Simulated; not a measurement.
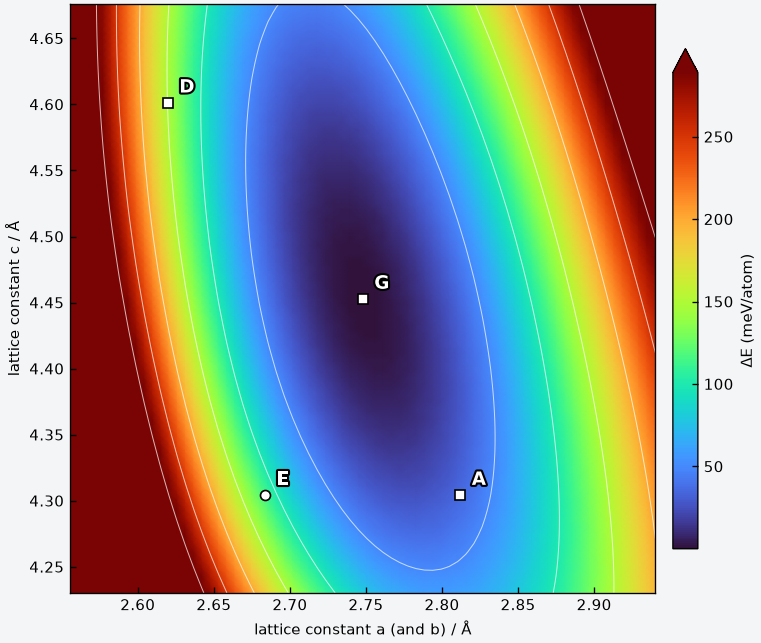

Ir (P6_3/mmc, No. 194; 2 atoms in the cell). The energy is mapped over the lattice constants a and c of the conventional cell. Coordinates scanned: (1) lattice constant a (and b); (2) lattice constant c. Nothing is relaxed (symmetry fixes all fractional coordinates). Grid: 7 × 7 points. Points are written as (first, second). Energies: meV/atom, counted from the lowest grid point. Level of theory: DFT PBE, scalar-relativistic, plane waves, PAW. Settings: cutoff 420 eV, k-mesh 18×18×10 in the order of the run's cell vectors, gaussian smearing 0.15 eV, no spin polarisation.

The picture shows a smooth colour map with a few white contour lines, one colour for all values above the top of the scale, lettered points. Between grid points the surface is interpolated.

Rank the lettered points by energy, lowest first.

Answer. G (0 meV/atom), A (36 meV/atom), E (115 meV/atom), D (150 meV/atom).

What kind of point is each of D, E, G: minimum, saddle, maximum or slope?

Answer. D: on a slope; E: on a slope; G: minimum. (In these two coordinates alone; a stationary point may lie a little off the grid point.)

PAW datasets: the set soft_1.

Run time: a run of the calculation behind this (2 atoms in its input) took 9.3 min on one thread of Arm Neoverse N1. The command was `dft run input.yaml --threads 1 --pin off --max-ram 2048MiB --backend cpu --events-out ev --progress --plain --runs-dir out`. The host was shared, so the time is rough. The program was a development build.
